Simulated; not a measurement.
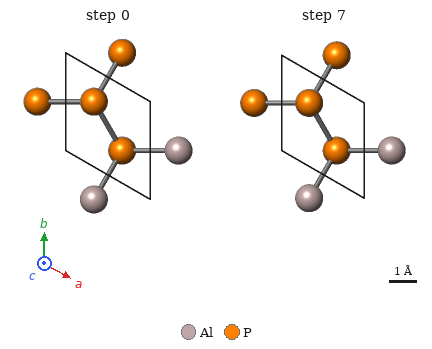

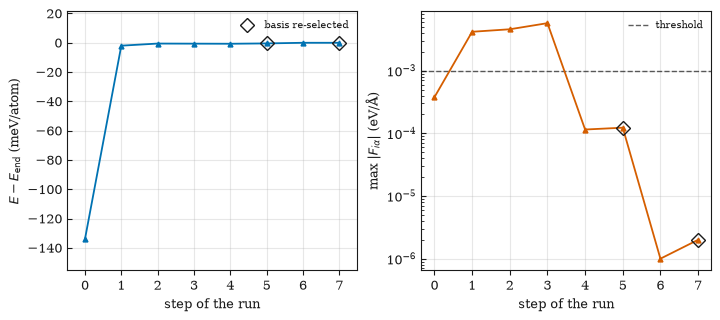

First and last geometry of a relaxation of a crystal of AlP (set up in P6_3mc), with the history of the run. A ball-and-stick model of the cell of the calculation, seen along the c axis.

Case: relaxed at 22 GPa.

Level of theory: DFT PBEsol, scalar-relativistic, plane waves, PAW.

Input file:
```yaml
crystal:
  lattice:
    - [3.7290655849, 0.0, 0.0]
    - [-1.8645327925, 3.2294655289, 0.0]
    - [0.0, 0.0, 6.1336259427]
  atoms:
    - { symbol: Al, position: [0.3333333333, 0.6666666667, 0.0004075893] }
    - { symbol: Al, position: [0.6666666667, 0.3333333333, 0.5004075893] }
    - { symbol: P, position: [0.3333333333, 0.6666666667, 0.3745924107] }
    - { symbol: P, position: [0.6666666667, 0.3333333333, 0.8745924107] }
basis:
  ecutwfc: 420
kpoints:
  mp_grid: { grid: [12, 12, 6] }
hamiltonian:
  xc: pbesol
scf:
  occupations: { method: fixed }
output:
  forces: true
  stress: true
  eigenvalues: true
relax:
  adjacent_minimum: "off"
  f_tol: 0.001
  max_steps: 60
  cell: { stress_tol: 0.02, p_target: 22.0 }
```

Launched with:
```bash
dft run input.yaml --threads 1 --pin off --max-ram 3072MiB --backend cpu --events-out ev --progress --plain --runs-dir out
```

### What do the curves and the structures tell?

It converged. The atoms keep their places relative to the cell (all moves are under 0.005 Å). Cell: a = b 3.729 → 3.635 Å (−2.5 %), c 6.134 → 5.993 Å (−2.3 %). Volume −7.2 %. Some distances before and after: Al1–P3 2.295 → 2.238 Å, Al1–P4 2.287 → 2.231 Å. The space group stays P6_3mc (No. 186). Over 5 accepted moves (7 points after the start) the energy rises by 134 meV per atom. With the target pressure of 22 GPa, the enthalpy E + pV changes by −48.2 meV per atom. The largest force component goes from 0.00038 to under 0.0001 eV/Å. The pressure goes from 10.98 to 22.00 GPa. The SCF was repeated twice at an unchanged geometry on a basis and grid sized afresh for the cell, which shifted the energy by 0.2 meV per atom at most.

| step | E − E(0), meV/atom | largest force component, eV/Å | pressure, GPa | volume, Å³/atom | note |
| --- | --- | --- | --- | --- | --- |
| 0 | 0.00 | 0.0004 | 10.98 | 18.467 |  |
| 1 | 131.99 | 0.0042 | 21.91 | 17.153 |  |
| 2 | 133.43 | 0.0046 | 22.01 | 17.142 |  |
| 3 | 133.37 | 0.0057 | 22.00 | 17.143 |  |
| 4 | 133.30 | 0.0001 | 22.00 | 17.143 |  |
| 5 | 133.53 | 0.0001 | 21.97 | 17.143 | same geometry, new basis |
| 6 | 133.96 | 0.0000 | 22.00 | 17.140 |  |
| 7 | 133.96 | 0.0000 | 22.00 | 17.140 | same geometry, new basis |

The PBEsol cell relaxation behind this (4 atoms in its input) took 40 s of wall time on one thread of AMD EPYC 7R43 (Zen 3), with a peak memory of 0.48 GiB. The host was shared with other jobs. The program was a development build.
